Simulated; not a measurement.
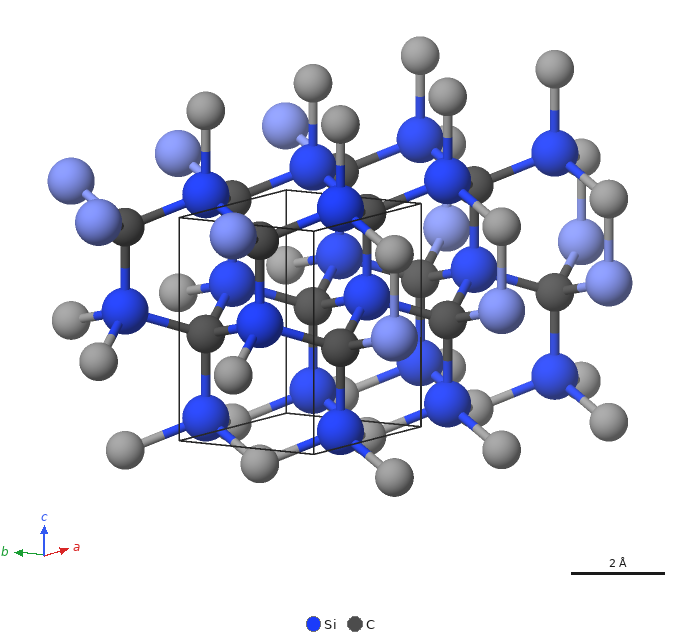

*The starting structure (ball-and-stick view of the cell of the calculation, repeated 3 × 2 × 1, seen at an oblique angle; neighbours outside the cell are drawn fainter). An atom can appear more than once, as a periodic image.*

Near neighbours in the periodic cell (some may lie outside the picture): Si has 4 C at 1.88 to 1.90 Å; C has 4 Si at 1.88 to 1.90 Å.

Run report: SiC, geometry relaxation

The run: geometry relaxation of SiC (P6₃mc, 4 atoms in the cell). Method and program: DFT r2SCAN, scalar-relativistic, plane waves, PAW, no spin polarisation.

The structure derives from a Materials Project entry.

### Log
```
Engine: dft, aarch64-unknown-linux-gnu
Pseudopotentials: kind: paw
Pseudopotential: Si, paw, valence charge 4, recommended cutoff 500 eV (meta_gga), Si.paw
Pseudopotential: C, paw, valence charge 4, recommended cutoff 500 eV (meta_gga), C.paw
Functional definition: r2SCAN
  parameter k0 = 0.174
  parameter k1 = 0.065
  parameter a1 = 4.9479
  exchange = r2scan_x(k0 = k0, k1 = k1, a1 = a1)
  correlation = r2scan_c
Crystal: 4 atoms, lattice volume = 41.275 Å³
Basis set: ecut = 500 eV, 1099 PW (Γ), exchange–correlation on 96×96×160 points (64 copies of the dense FFT grid, shifted against one another)
Bands: 12, of which v1, the nominal top of the filled ones, is band 8 counted from 1 (7 counted from 0)
Symmetry: 12 space group operations
Space group: P63mc (ITA 186), of the structure as read, at distance tolerance 3.5e-5 Å
k-points: 76 of 864 (time reversal used)
Non-local potential: Si, projectors of the file, l = 0: 2, l = 1: 2, l = 2: 2
Non-local potential: C, projectors of the file, l = 0: 2, l = 1: 2, l = 2: 1
PAW form: soft (Blöchl's): semilocal exchange-correlation on the pseudo side does not see the compensation charge
PAW frozen core: Si, regenerated for the run's functional (the file was generated under x = pbe(κ = 0.804, μ = 0.2195149727645171), c = pbe(β = 0.06672455060314922))
PAW frozen core: C, regenerated for the run's functional (the file was generated under x = pbe(κ = 0.804, μ = 0.2195149727645171), c = pbe(β = 0.06672455060314922))
PAW one-centre angular grid: Si, 302 points (default); XC on 160 Gauss nodes
PAW one-centre angular grid: C, 302 points (default); XC on 239 of its mesh's 2573 points in the sphere
Initial density: superposition of atomic densities (neutral atoms: chi_scale 0, normalization atom), corrected by the library's trained network
Initial wavefunctions: pseudopotential atomic-orbital guess
Functional: x = r2scan, c = r2scan; τ floored in thin density (d = 2e-4 eV/Å³)
SCF iter   1: F=—  HF=-1782.561649 eV  |F-HF|=—  |Δ(HF+E_count)|=         —  Δρ=5.86e-3  dr2=9.15e-3  dr2_τ=3.92e-1  ethr=1.77e-3  ⟨swp⟩=5.9  Hψ=6345  notcnv=0
preconditioner: auto → none  [insulator: Δε(μ)=2.617 eV  Ē_g=12.771 eV  σ=0.020 eV  W_gap=1.00  n_scr=2 (ndim 8)  ℏωp=23.1 eV  f_vac=0.000  D(μ)=0.00/eV (n_scr^D=0)  ε∞_Penn≈4.3]
SCF iter   2: F=—  HF=-1782.651781 eV  |F-HF|=—  |Δ(HF+E_count)|=   9.01e-2  Δρ=4.03e-3  dr2=3.59e-3  dr2_τ=6.57e-5  ethr=5.72e-5  ⟨swp⟩=3.0  Hψ=2689  notcnv=0
SCF iter   3: F=—  HF=-1782.651688 eV  |F-HF|=—  |Δ(HF+E_count)|=   9.30e-5  Δρ=1.26e-3  dr2=5.76e-4  dr2_τ=1.04e-5  ethr=2.25e-5  ⟨swp⟩=2.0  Hψ=1785  notcnv=0
SCF iter   4: F=—  HF=-1782.651737 eV  |F-HF|=—  |Δ(HF+E_count)|=   4.93e-5  Δρ=1.84e-4  dr2=9.25e-6  dr2_τ=2.69e-6  ethr=3.60e-6  ⟨swp⟩=2.0  Hψ=1526  notcnv=0
SCF iter   5: F=—  HF=-1782.651734 eV  |F-HF|=—  |Δ(HF+E_count)|=   2.94e-6  Δρ=6.26e-5  dr2=9.96e-7  dr2_τ=3.99e-8  ethr=5.78e-8  ⟨swp⟩=2.0  Hψ=1482  notcnv=0
SCF iter   6: F=-1782.651735 eV  HF=-1782.651735 eV  |F-HF|=1.25e-8  |Δ(HF+E_count)|=   3.56e-7  Δρ=1.88e-5  dr2=9.40e-8  dr2_τ=1.10e-9  ethr=6.25e-10  ⟨swp⟩=6.5  Hψ=5798  notcnv=0
SCF 1 converged in 6 iterations: F = -1782.651735 eV  dr2 = 9.40e-8
  greatest PAW one-centre occupation: 0.659 electrons in one spin orbital (limit 2), on the C atom at site 3 (counted from 0), in its partial waves of l = 0
relax step   1: F+E_penalty+E_count = -1782.65173478 eV  Δ(F+E_penalty+E_count) = +0.000e0 eV  max|allowed force component| = 2.710e-4 eV/Å  Δτ_max = 0.0000 Å  P = +0.406 GPa  Ω = 41.275 Å³  (6 SCF iters, dr2 threshold 1.00e-7 eV, accepted)
Crystal: 4 atoms, lattice volume = 41.315 Å³
Initial density: handed on by an earlier stage of this run
Initial wavefunctions: those handed on with the density
iter 1 solved again at ethr=1.80e-7 eV; its pass at ethr=3.10e-3 eV (dr2=2.88e-5 eV) is discarded
SCF iter   1: F=—  HF=-1782.651802 eV  |F-HF|=—  |Δ(HF+E_count)|=         —  Δρ=2.27e-4  dr2=2.69e-5  dr2_τ=7.50e-6  ethr=1.80e-7  ⟨swp⟩=1.0  Hψ=5778  notcnv=0
preconditioner: auto → none  [insulator: Δε(μ)=2.648 eV  Ē_g=12.756 eV  σ=0.020 eV  W_gap=1.00  n_scr=2 (ndim 8)  ℏωp=23.1 eV  f_vac=0.000  D(μ)=0.00/eV (n_scr^D=0)  ε∞_Penn≈4.3]
SCF iter   2: F=—  HF=-1782.651803 eV  |F-HF|=—  |Δ(HF+E_count)|=   5.25e-7  Δρ=4.83e-5  dr2=6.47e-7  dr2_τ=5.72e-7  ethr=1.68e-7  ⟨swp⟩=2.0  Hψ=1472  notcnv=0
SCF iter   3: F=-1782.651803 eV  HF=-1782.651803 eV  |F-HF|=3.22e-8  |Δ(HF+E_count)|=   2.63e-7  Δρ=2.22e-5  dr2=1.51e-7  dr2_τ=4.20e-9  ethr=2.50e-9  ⟨swp⟩=9.1  Hψ=6612  notcnv=0
SCF 2 converged in 3 iterations: F = -1782.651803 eV  dr2 = 1.51e-7
relax step   2: F+E_penalty+E_count = -1782.65180332 eV  Δ(F+E_penalty+E_count) = -6.854e-5 eV  max|allowed force component| = 2.073e-4 eV/Å  Δτ_max = 0.0000 Å  P = +0.183 GPa  Ω = 41.315 Å³  energy of the carried Pulay correction = -5.074e-6 eV  (3 SCF iters, dr2 threshold 4.00e-7 eV, accepted)
Crystal: 4 atoms, lattice volume = 41.348 Å³
iter 1 solved again at ethr=1.28e-7 eV; its pass at ethr=3.10e-3 eV (dr2=2.06e-5 eV) is discarded
SCF iter   1: F=—  HF=-1782.651817 eV  |F-HF|=—  |Δ(HF+E_count)|=         —  Δρ=1.90e-4  dr2=1.92e-5  dr2_τ=5.32e-6  ethr=1.28e-7  ⟨swp⟩=1.0  Hψ=5783  notcnv=0
preconditioner: auto → none  [insulator: Δε(μ)=2.649 eV  Ē_g=12.750 eV  σ=0.020 eV  W_gap=1.00  n_scr=2 (ndim 8)  ℏωp=23.1 eV  f_vac=0.000  D(μ)=0.00/eV (n_scr^D=0)  ε∞_Penn≈4.3]
SCF iter   2: F=—  HF=-1782.651818 eV  |F-HF|=—  |Δ(HF+E_count)|=   7.21e-7  Δρ=4.63e-5  dr2=6.48e-7  dr2_τ=3.91e-7  ethr=1.20e-7  ⟨swp⟩=2.0  Hψ=1469  notcnv=0
SCF iter   3: F=—  HF=-1782.651818 eV  |F-HF|=—  |Δ(HF+E_count)|=   1.97e-7  Δρ=2.04e-5  dr2=1.36e-7  dr2_τ=4.36e-9  ethr=5.59e-10  ⟨swp⟩=9.0  Hψ=6588  notcnv=0
SCF iter   4: F=-1782.651818 eV  HF=-1782.651818 eV  |F-HF|=8.11e-10  |Δ(HF+E_count)|=   3.33e-8  Δρ=2.54e-6  dr2=1.93e-9  dr2_τ=1.17e-10  ethr=5.59e-10  ⟨swp⟩=7.9  Hψ=5095  notcnv=0
SCF 3 converged in 4 iterations: F = -1782.651818 eV  dr2 = 1.93e-9
relax step   3: F+E_penalty+E_count = -1782.65181820 eV  Δ(F+E_penalty+E_count) = -1.488e-5 eV  max|allowed force component| = 9.396e-5 eV/Å  Δτ_max = 0.0000 Å  P = +0.000 GPa  Ω = 41.348 Å³  energy of the carried Pulay correction = -9.277e-6 eV  (4 SCF iters, dr2 threshold 8.94e-8 eV, accepted)
Initial wavefunctions: pseudopotential atomic-orbital guess (no wavefunctions were taken with the density)
iter 1 solved again at ethr=4.20e-8 eV; its pass at ethr=3.10e-3 eV (dr2=6.73e-6 eV) is discarded
SCF iter   1: F=—  HF=-1782.651826 eV  |F-HF|=—  |Δ(HF+E_count)|=         —  Δρ=3.30e-6  dr2=2.02e-9  dr2_τ=4.44e-10  ethr=4.20e-8  ⟨swp⟩=3.3  Hψ=9024  notcnv=0
preconditioner: auto → none  [insulator: Δε(μ)=2.652 eV  Ē_g=12.751 eV  σ=0.020 eV  W_gap=1.00  n_scr=2 (ndim 8)  ℏωp=23.1 eV  f_vac=0.000  D(μ)=0.00/eV (n_scr^D=0)  ε∞_Penn≈4.3]
SCF iter   2: F=—  HF=-1782.651828 eV  |F-HF|=—  |Δ(HF+E_count)|=   1.60e-6  Δρ=1.20e-6  dr2=1.59e-10  dr2_τ=2.39e-11  ethr=1.26e-11  ⟨swp⟩=2.9  Hψ=1758  notcnv=0
SCF iter   3: F=-1782.651828 eV  HF=-1782.651828 eV  |F-HF|=8.59e-11  |Δ(HF+E_count)|=  2.86e-10  Δρ=5.81e-7  dr2=3.22e-11  dr2_τ=1.04e-11  ethr=1.00e-12  ⟨swp⟩=6.9  Hψ=4994  notcnv=0
SCF 4 converged in 3 iterations: F = -1782.651828 eV  dr2 = 3.22e-11
relax step   4: F+E_penalty+E_count = -1782.65182804 eV  Δ(F+E_penalty+E_count) = -9.835e-6 eV  max|allowed force component| = 9.317e-5 eV/Å  Δτ_max = 0.0000 Å  P = +0.000 GPa  Ω = 41.348 Å³  stress off target by 1.14e-2 GPa  SCF on the basis re-selected at this cell (its energy is not comparable with the rows above)  (3 SCF iters)
```

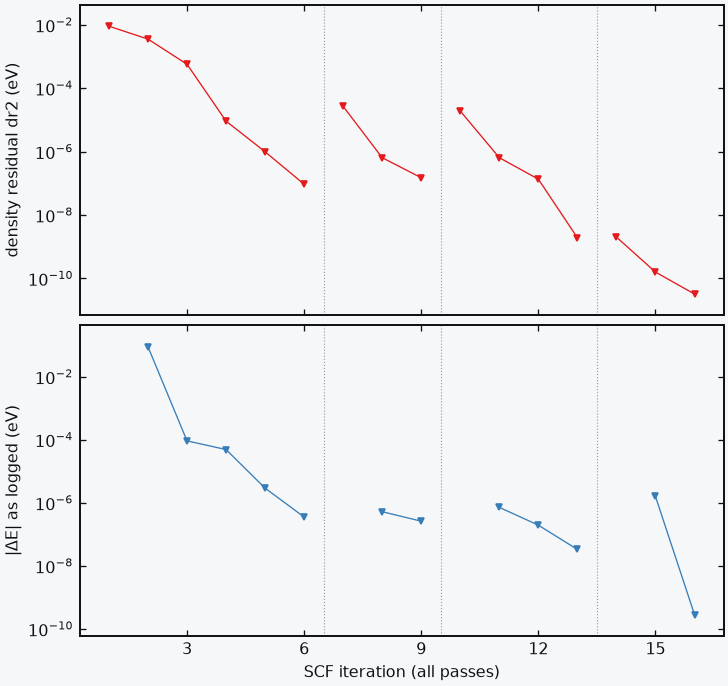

*Convergence of the self-consistent field: density residual dr2 and size of the energy change against the SCF iteration. The dotted lines part the SCF passes of the relaxation: geometry steps, rejected trials and re-solves on a re-selected basis.*

The passes take 6, 3, 4 and 3 iterations.

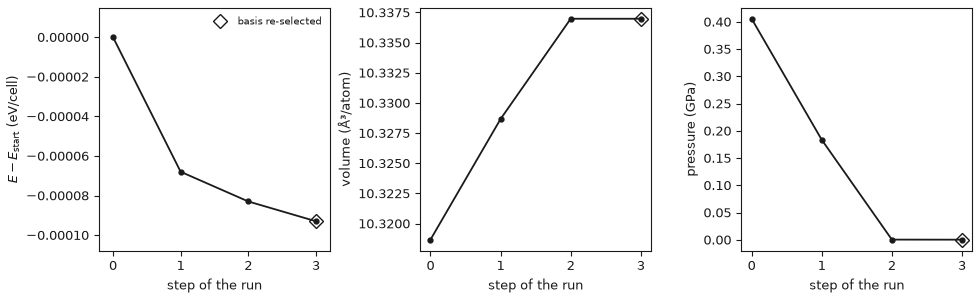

*Progress of the relaxation, step by step (the first geometry is step 0 here and step 1 in the log).*

The energy falls by 0.1 meV per cell of the calculation in 2 geometry steps. Largest force component: 0.00027 eV/Å at the start, under 0.0001 eV/Å at the end. The pressure goes from 0.41 to 0.00 GPa. No atom moves by more than 0.005 Å relative to the cell. The volume changes by +0.2 %, with a = b 3.074 → 3.075 Å (+0.1 %), c 5.045 → 5.048 Å (+0.1 %). The space group stays P6_3mc (No. 186). A last SCF at the same geometry on a re-selected plane-wave basis shifts the energy by next to nothing (0.0 meV per cell of the calculation). (Atoms are counted from 1 in the order of the input.)

```
basis re-selected at this cell: Δ(F+E_penalty+E_count) = -9.835e-6 eV, ΔP = -0.000 GPa vs the last step (what re-selecting the basis moved, of the pressure what is left beyond the Pulay correction that the steps carried, after the strain that the cell walked since its last selection, with what the two solves' SCF thresholds leave and, on support functions, any second-order correction that the steps lacked; it is no measure of the basis error at this ecutwfc). This SCF's stress stands 1.14e-2 GPa from its target on what of the cell is left free (relax.cell.stress_tol is 5.00e-2 GPa) and its largest allowed force component is 9.32e-5 eV/Å (relax.f_tol is 5.00e-3 eV/Å): within both
SCF converged after 3 iterations
Free energy (F): -1782.651828 eV
Harris-Foulkes:  -1782.651828 eV  (|F-HF|=8.59e-11)
Internal energy: -1782.651828 eV  (E = F + TS)
E sigma→0 (E₀):  -1782.651828 eV
Fermi energy:    10.851219 eV
--- Per-component energies (eV) ---
  E_band       = 51.172737
  E_kinetic    = 272.222389
  E_local      = -208.962968  (includes V_loc(G=0)·N_el)
  E_nonlocal   = 100.682424
  E_hartree    = 65.869342
  E_xc         = -202.782679
  E_vxc        = -237.377059  (∫ρ·V_xc dr)
  E_paw        = -1240.568587  (= ΣΔE_a)
  E_vpaw       = -18.273091  (= ΣTr[D̂ρ^β])
  E_aug_tail   = 0.000016  (compensation charges beyond the density's cutoff)
  E_vtau       = 11.142358  (kinetic-family band-sum trace: ∫τ·v_τ [+ j·A + Jᵃ·Aᵃ] dr)
  E_ewald      = -568.909351
  E_core_change = -0.202413  (= ΣΔE_core)
  E_smearing   = -0.000000  (= −TS)
  E_closure    = 0.000000  (closes the sum)
  Σ components = -1782.651828   (vs F -1782.651828, Δ=0.00e0)
--- Forces (eV/Å), atoms counted from 1 ---
  atom   1  Si    -0.00000000    -0.00000000    -0.00009503
  atom   2  Si     0.00000000     0.00000000    -0.00009503
  atom   3  C     -0.00000000    -0.00000000     0.00009130
  atom   4  C      0.00000000     0.00000000     0.00009130
  max |Σ_I F_I| component: 7.46e-6 eV/Å
--- Stress (GPa, compression-positive) ---
        0.006051      -0.000000      -0.000000
       -0.000000       0.006051       0.000000
       -0.000000       0.000000      -0.011399
  P = ⅓ Tr σ = 0.0002 GPa (0.002 kbar)
--- Band table (eV; the first three rows and the last of 76) ---
  k-point 0: bands = ["-6.8295", "-3.2023", "0.5324", "8.1429", "8.1429", "9.4123", "9.5254", "9.5254", "14.8910", "16.2740", "16.7163", "16.7163"]
  k-point 1: bands = ["-6.6888", "-3.7334", "1.2939", "8.2226", "8.2226", "8.6447", "9.4175", "9.4175", "15.0210", "16.7598", "16.7598", "16.8559"]
  k-point 2: bands = ["-6.2713", "-4.7009", "2.9374", "6.9134", "8.4484", "8.4484", "9.1354", "9.1354", "15.4036", "16.7718", "16.9649", "16.9649"]
  k-point 75: bands = ["-1.9750", "-1.9750", "1.5323", "1.5323", "3.6994", "3.6994", "7.7052", "7.7052", "15.1091", "15.1091", "16.0819", "16.0819"]
--- Relaxed structure (3 steps of the walk, 3 accepted, 1 SCFs on fresh bases) ---
  F+E_penalty+E_count = -1782.65182804 eV   max|allowed force component| = 9.317e-5 eV/Å   (the final SCF, on the basis selected at the relaxed cell)
  cell:  # Å, volume = 41.3479 Å³
    - [3.0752975757015886, 7.308078783253349e-33, -8.564154824125019e-35]
    - [-1.5376487878507943, 2.6632858247542734, 5.877925187105415e-20]
    - [-9.372178668876213e-34, 1.1141424737478183e-19, 5.04834099128483]
  atoms:
    - { symbol: Si, position: [0.3333333333333333, 0.6666666666666666, 0.4996013826090907] }
    - { symbol: Si, position: [0.6666666666666666, 0.3333333333333333, 0.9996013826090907] }
    - { symbol: C, position: [0.3333333333333333, 0.6666666666666666, 0.8753986173909093] }
    - { symbol: C, position: [0.6666666666666666, 0.3333333333333333, 0.37539861739090935] }
```

### Trajectory as extended XYZ (Å, eV, eV/Å), 4 frames, from step=1 to step=4
```
4
Lattice="3.0735 0.0000 0.0000 -1.5368 2.6617 0.0000 0.0000 0.0000 5.0452" Properties=species:S:1:pos:R:3:forces:R:3 step=1 energy=-1782.65173 pressure_GPa=0.41
Si    0.0000    1.7745    2.5206    0.0000   0.0000  -0.0003
Si    1.5368    0.8872    5.0432    0.0000   0.0000  -0.0003
C     0.0000    1.7745    4.4166    0.0000   0.0000   0.0003
C     1.5368    0.8872    1.8940    0.0000   0.0000   0.0003
4
Lattice="3.0745 0.0000 0.0000 -1.5373 2.6626 0.0000 0.0000 0.0000 5.0468" Properties=species:S:1:pos:R:3:forces:R:3 step=2 energy=-1782.65180 pressure_GPa=0.18
Si    0.0000    1.7751    2.5214    0.0000   0.0000   0.0002
Si    1.5373    0.8875    5.0448    0.0000   0.0000   0.0002
C     0.0000    1.7751    4.4180    0.0000   0.0000  -0.0002
C     1.5373    0.8875    1.8946    0.0000   0.0000  -0.0002
4
Lattice="3.0753 0.0000 0.0000 -1.5376 2.6633 0.0000 0.0000 0.0000 5.0483" Properties=species:S:1:pos:R:3:forces:R:3 step=3 energy=-1782.65182 pressure_GPa=0.00
Si    0.0000    1.7755    2.5222    0.0000   0.0000  -0.0001
Si    1.5376    0.8878    5.0463    0.0000   0.0000  -0.0001
C     0.0000    1.7755    4.4193    0.0000   0.0000   0.0001
C     1.5376    0.8878    1.8951    0.0000   0.0000   0.0001
4
Lattice="3.0753 0.0000 0.0000 -1.5376 2.6633 0.0000 0.0000 0.0000 5.0483" Properties=species:S:1:pos:R:3:forces:R:3 step=4 energy=-1782.65183 pressure_GPa=0.00
Si    0.0000    1.7755    2.5222    0.0000   0.0000  -0.0001
Si    1.5376    0.8878    5.0463    0.0000   0.0000  -0.0001
C     0.0000    1.7755    4.4193    0.0000   0.0000   0.0001
C     1.5376    0.8878    1.8951    0.0000   0.0000   0.0001
```

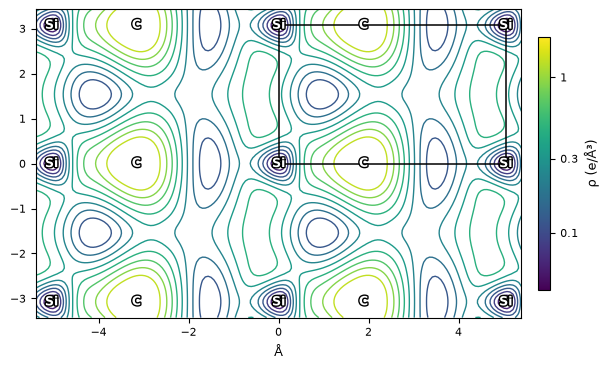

*Valence pseudo-density on the (11̄0) plane of the conventional cell.*

The section cuts through Si and C sites. Si–C (1.90 Å): the density is about 0.88 e/Å³ at the midpoint. Away from the nuclei the density in this plane falls to 0.09 e/Å³ at its lowest. The plotted fields are those of the smooth pseudo-waves, so they aren't physical inside the PAW spheres.

This output came from the following input.

### The input
```yaml
crystal:
  lattice:
    - [3.0735139282, 0.0, 0.0]
    - [-1.5367569641, 2.6617411407, 0.0]
    - [0.0, 0.0, 5.04524771]
  atoms:
    - { symbol: Si, position: [0.33333333, 0.66666667, 0.4996024] }
    - { symbol: Si, position: [0.66666667, 0.33333333, 0.9996024] }
    - { symbol: C, position: [0.33333333, 0.66666667, 0.8753976] }
    - { symbol: C, position: [0.66666667, 0.33333333, 0.3753976] }
basis:
  ecutwfc: 500
kpoints:
  mp_grid: { grid: [12, 12, 6] }
hamiltonian:
  xc: r2scan
scf:
  occupations: { method: gaussian, width: 0.02 }
output:
  forces: true
  stress: true
  eigenvalues: true
  write_density: true
  write_potential: true
  elf: true
  volumetric_format: npy
relax:
  adjacent_minimum: "off"
  f_tol: 0.005
  max_steps: 80
  cell: { stress_tol: 0.05 }
```

Run as:
```bash
dft run input.yaml --threads 2 --pin off --max-ram 5120MiB --backend cpu --events-out ev --progress --plain --runs-dir out
```

### Summary

| quantity | value |
| --- | --- |
| outcome | converged |
| space group (tolerance 0.01 Å) | P6₃mc (186) |
| electrons treated | 16 |
| free energy | −1782.6518 eV |
| Fermi energy | 10.851 eV |
| gap on the k-point mesh | 2.65 eV |
| pressure | 0.00 GPa |
| final volume | 41.35 Å³ |
| largest force (length of the vector) at the end | under 0.001 eV/Å |
| final cell | a = 3.075 Å, b = 3.075 Å, c = 5.048 Å, α = 90.00°, β = 90.00°, γ = 120.00° |
| hardware | 2 threads of Arm Neoverse N1, 24 GiB of memory available, shared host |
| wall time | 33 s (CPU time 64 s) |
| peak memory | 0.46 GiB |
